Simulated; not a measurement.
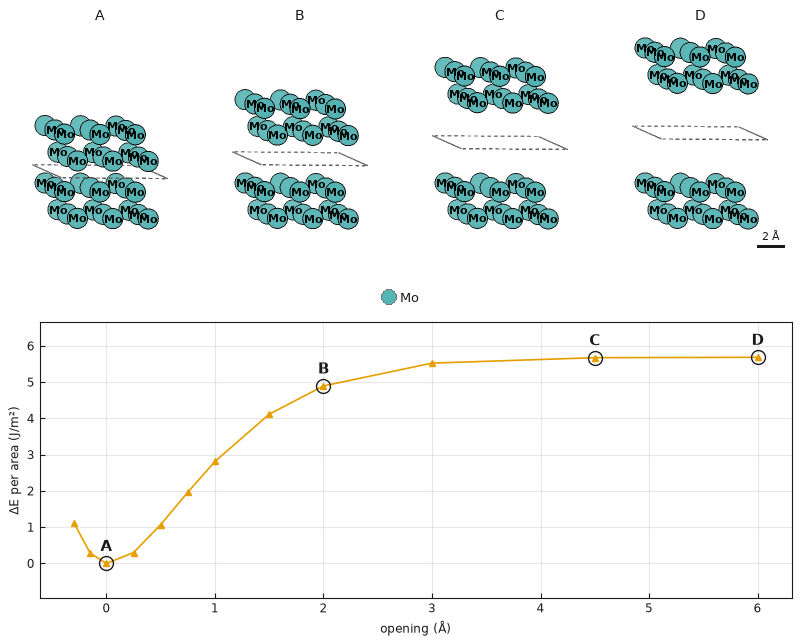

A scan of a crystal of Mo (Im-3m): the crystal is pulled apart rigidly along the normal of the (0 1 1) plane of the conventional cell, at a cut between a plane of Mo below and one of Mo above, 2.22 Å apart. One cut stands in each cell, which starts 8.9 Å high; nothing is relaxed, and the dashed outline marks the cut. The lettered frames are marked on the plot. The picture is a spheres-only view of the layers on both sides of the cut, seen from the side, nearly along the cut plane.

Level of theory: DFT PBE, scalar-relativistic, plane waves, PAW. Settings: plane-wave cutoff 420 eV; k-point mesh 18 × 18 × 6; occupations gaussian; smearing width 0.15 eV; no spin polarisation. Energies (free energies at the smearing named) are counted from the cell as listed in its source, which wasn't relaxed.

**Read off the main features of the energy profile.**

At the widest opening, 6.00 Å, the energy has risen by 5.69 J/m², where the curve has levelled off: this is the ideal work of separation, the sum of the two unrelaxed surface energies of a slab 8.9 Å thick. The steepest rise lies between 0.50 Å and 0.75 Å, with a mean traction of about 36 GPa. Pressing the cut together by 0.30 Å costs 1.12 J/m².

The computed points:

```csv
opening (Å),ΔE per area (J/m²)
−0.30,1.12
−0.15,0.29
0.00,0.00
0.25,0.30
0.50,1.07
0.75,1.96
1.00,2.81
1.50,4.12
2.00,4.90
3.00,5.52
4.50,5.68
6.00,5.69
```

Cost: 12 of the runs behind this (PBE single point; inputs of 4 atoms) took 21 to 46 s of wall time each (median 27 s), on 2 threads of Arm Neoverse V1. Launch command: `dft run input.yaml --threads 2 --pin off --max-ram 5120MiB --backend cpu --events-out ev --progress --plain --runs-dir out`. The hosts were shared with other jobs. The program was a development build.
